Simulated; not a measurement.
Read the following structure.

```
CELL_PARAMETERS angstrom
2.82622 0.00000 0.00000
0.00000 2.82622 0.00000
0.00000 0.00000 2.88390
ATOMIC_POSITIONS crystal
Cr 0.00000 0.00000 0.00000
Cr 0.50000 0.50000 0.50000
```

> Say what kind of structure these coordinates give.

The element is chromium. Strictly the space group is I4/mmm (No. 139, within 0.01 Å). It is a distorted form of a body-centred cubic structure, space group Im-3m (No. 229) within 0.25 Å: body-centred cubic (W type). The cell holds two atoms. Each Cr has eight Cr in a cubic arrangement at 2.46 Å. Some metal-metal contacts may not be counted. The bonds build a three-dimensional framework.

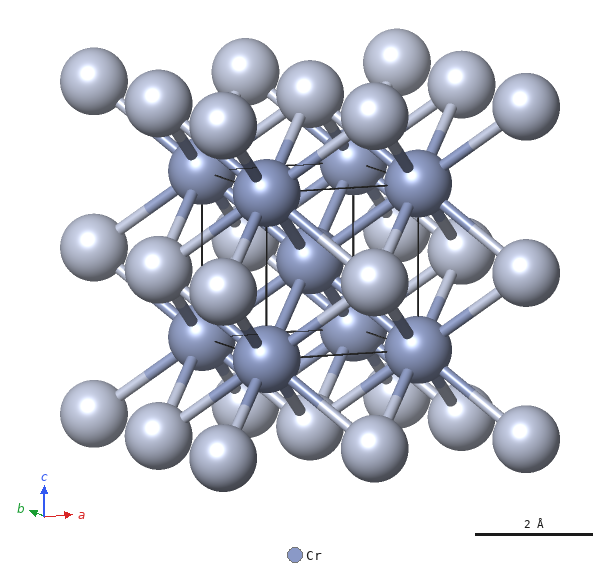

Ball-and-stick representation of a periodic structure, projected slightly off an axis. The drawn cell (a repeat of the simulation cell) is drawn as a box. Outside the box, the atoms bonded to those within are drawn, in fainter colours.

Its origin is a structure as deposited in the Crystallography Open Database. The cell was then strained or its atoms displaced on purpose. It went into a calculation with the program.

At this level of theory the cell isn't at rest (stretched, at -16 GPa), so its distances can differ from those at equilibrium, the more so the softer the solid.

Cost: the run behind this needed 70 s of wall time on one thread of Arm Neoverse V1, with a peak memory of 0.68 GiB. The command was `dft run input.yaml --threads 1 --pin off --max-ram 3072MiB --backend cpu --events-out ev --progress --plain --runs-dir out`. The host was shared, and the program was a development build.
